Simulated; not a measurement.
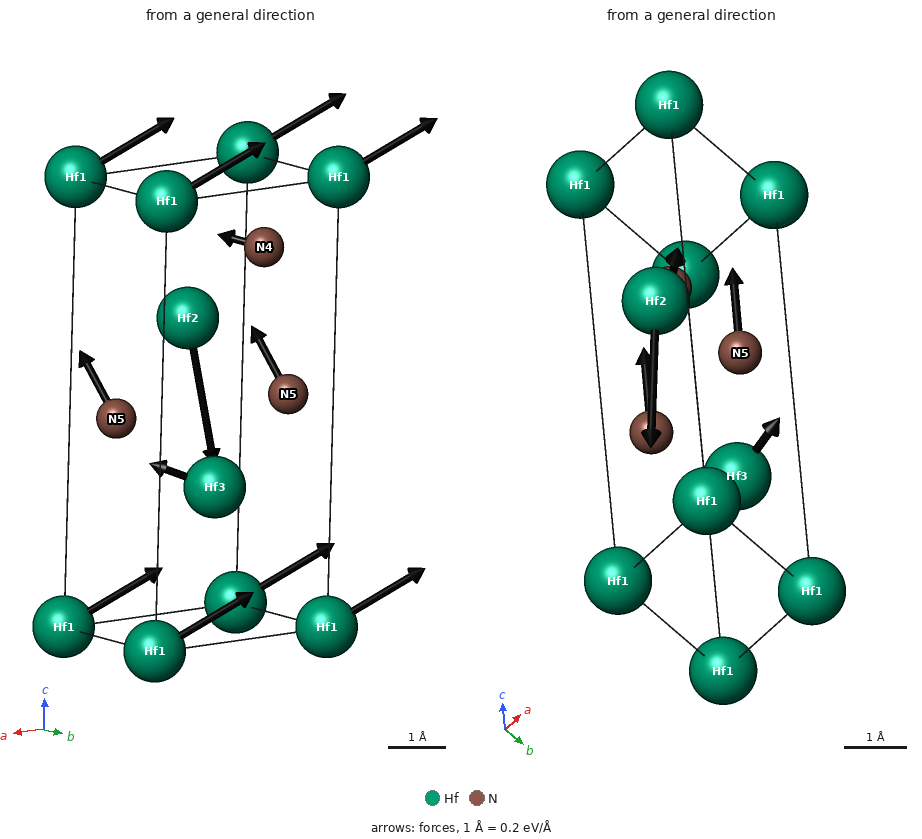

Spheres-only drawing of the structure, looking from two general directions. The lines enclose the cell (the run's own, in a reduced setting); boundary atoms appear with their images. The arrows are the computed forces on the atoms.

System: Hf₃N₂. All computed values are from the program, DFT PBEsol, scalar-relativistic, plane waves, PAW. Settings: a 420 eV plane-wave basis, k-points about 0.20 Å⁻¹ apart, Gaussian smearing of 0.15 eV, no spin polarisation.

> Could this be the end point of a relaxation?

No. The atoms still feel forces of up to about 0.44 eV/Å, far above a usual threshold of 0.01 to 0.03 eV/Å.

> On which atom is the force largest?

Hf2, about 0.44 eV/Å.

> Give the mean magnitude of the force by element.

Mean magnitudes: about Hf 0.3 eV/Å, N 0.16 eV/Å.

The structure comes from a structure listed in the Materials Project. The cell was then strained or its atoms displaced on purpose. It was run through an electronic-structure code as a DFT input.

The PBEsol single point behind this (5 atoms in its input) took 91 s on 2 threads of Intel Xeon Platinum 8488C (Sapphire Rapids), with a peak memory of 2.1 GiB. The host was shared, so the time is rough. The program was a development build.
